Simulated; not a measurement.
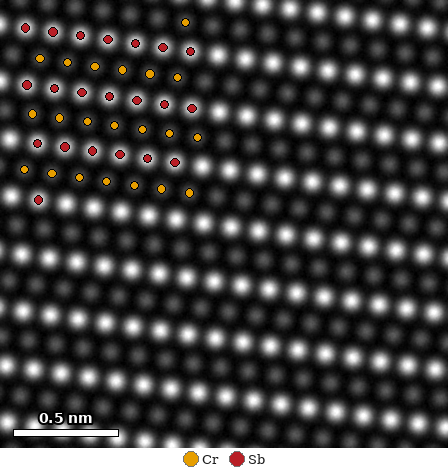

Z-contrast image of CrSb (P6_3/mmc, No. 194) along [310]. Simulation: incoherent imaging, intensity Z^1.7 per atom, probe width 0.64 Å, thin sample. The probe carries 25 % of its weight in a tail 2.5 times as wide. The display is stretched by a gamma of 0.8; percentages refer to the linear signal. Shot noise was added. Model: the input geometry of a calculation.

Coloured dots in one corner mark the columns of the model.

Describe what the image shows.

The columns repeat on a rectangular net of 1.34 × 5.44 Å (plane group p2mg). The brightest columns hold 1 Sb per repeat; in falling brightness follow 1 Cr (about 25 %). Brightness is counted from the darkest point of the image. The shortest distance between visible columns is 1.34 Å in projection. Along the beam the structure repeats every 10.87 Å (by the cell; the image doesn't show it).

Cost: the calculation behind this (8 atoms in its input) took 33 s on 2 threads (processor not recorded). The program was a development build.
